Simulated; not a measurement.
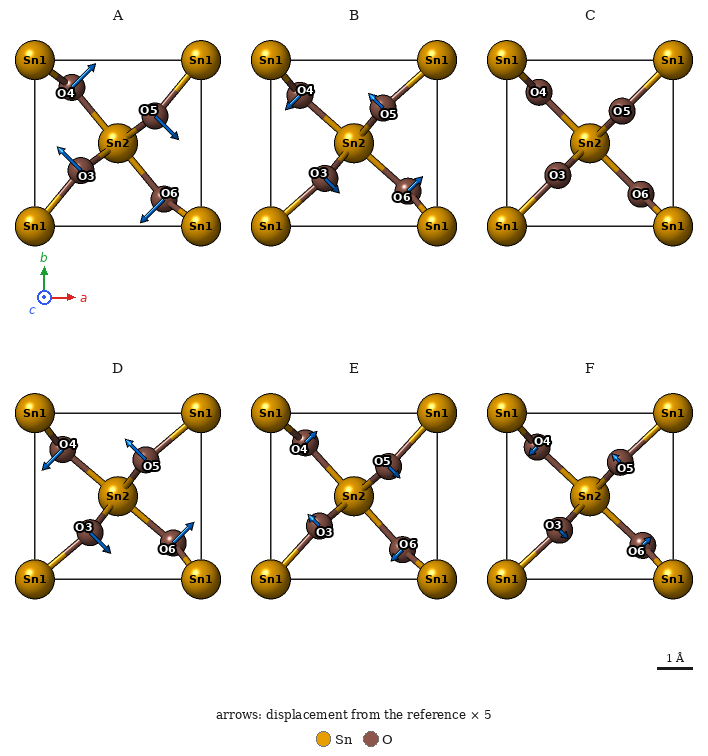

Solid SnO$_{2}$ (P4_2/mnm): a normal mode at the zone centre is frozen in with the cell fixed, the amplitude being the largest displacement of an atom. A ball-and-stick model of the cell of the calculation, seen along the c axis. Blue arrows: displacements from the reference.

Theory: DFT PBE, scalar-relativistic, plane waves, PAW. (plane-wave cutoff 420 eV; k-point mesh 6 × 6 × 8; occupations gaussian; smearing width 0.05 eV; no spin polarisation). Energies (free energies at the smearing named) are counted from the relaxed crystal.

**Order these geometries by energy, lowest first.**

Lowest first: C (the amplitude 0.00 Å, 0.0 meV/cell), F (the amplitude 0.075 Å, 8.3 meV/cell), E (the amplitude −0.10 Å, 15.0 meV/cell), B (the amplitude 0.125 Å, 24.2 meV/cell), D (the amplitude 0.175 Å, 50.9 meV/cell), A (the amplitude −0.20 Å, 69.3 meV/cell). Over the whole scan: the harmonic wavenumber of the mode is 110 cm⁻¹, a stable vibration. The lowest computed point lies at the amplitude 0.00 Å (0.0 meV/cell). The end points stand at 69.3 meV/cell (−0.20 Å) and 69.3 meV/cell (0.20 Å). The well is symmetric. The distortion takes the space group from P4_2/mnm to Pnnm.

Wall time of the runs, where recorded: PBE single point (9 runs, 6 atoms), 9 to 12 s each on 1 to 2 threads; PBE phonon run, 46 s on 2 threads. They ran on various AMD EPYC and Arm Neoverse processors. Each time covers all that its run computed. The hosts were shared with other jobs. The program was a development build.
